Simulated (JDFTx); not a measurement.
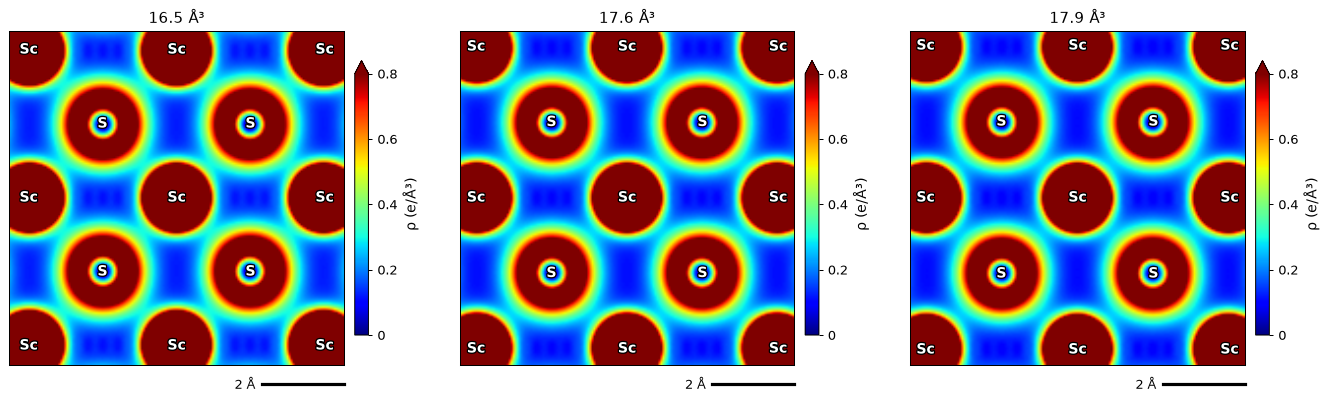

ScS. The valence pseudo-density of cells scaled evenly to different volumes (given per atom above each panel), on the (101) plane of each (indices in the axes of the cell below), at one length scale and on one colour scale.

All numbers below come from Kohn-Sham DFT of a periodic cell, PBEsol, PseudoDojo-SR-PBEsol-0.4.1-standard in JDFTx.

Core electrons are replaced by pseudopotentials, and the valence fields are smoothed inside the atomic spheres.

The largest cell:

```
Sc S
1.0
     0.00000    2.63366    2.63366
     2.63366    0.00000    2.63366
     2.63366    2.63366    0.00000
Sc S
1 1
Direct
  0.50000 0.50000 0.50000
  0.00000 0.00000 0.00000
```

| volume (Å³/atom) | Sc–S contact in the plane (Å) | ρ at its midpoint (e/Å³) | pressure (GPa) | 
| --- | --- | --- | --- |
| 16.54 | 2.548 | 0.326 | 3.4 | 
| 16.89 | 2.566 | ? | ? | 
| 17.58 | 2.600 | 0.298 | −3.3 | 
| 17.92 | 2.617 | 0.290 | −5.1 | 
| 18.27 | 2.634 | 0.282 | −6.7 | 

> What values belong in the row with question marks?

Over the known rows ln ρ falls by 1.69 per Å of Sc–S distance (a least-squares line), which gives 0.316 e/Å³ at 2.566 Å; the calculation gives 0.316 e/Å³. For the pressure, a straight line in volume between the neighbouring rows gives 1.1 GPa; the calculation gives 0.9.

Timing: 5 timed runs behind this (PBEsol equation of state; inputs of 2 atoms) needed 74 to 80 s of wall time each (median 78 s), on one thread of Arm Neoverse V1. Launch command: `jdftx -c 1 -i ScS.in -o ScS.out`. The hosts were shared with other jobs.
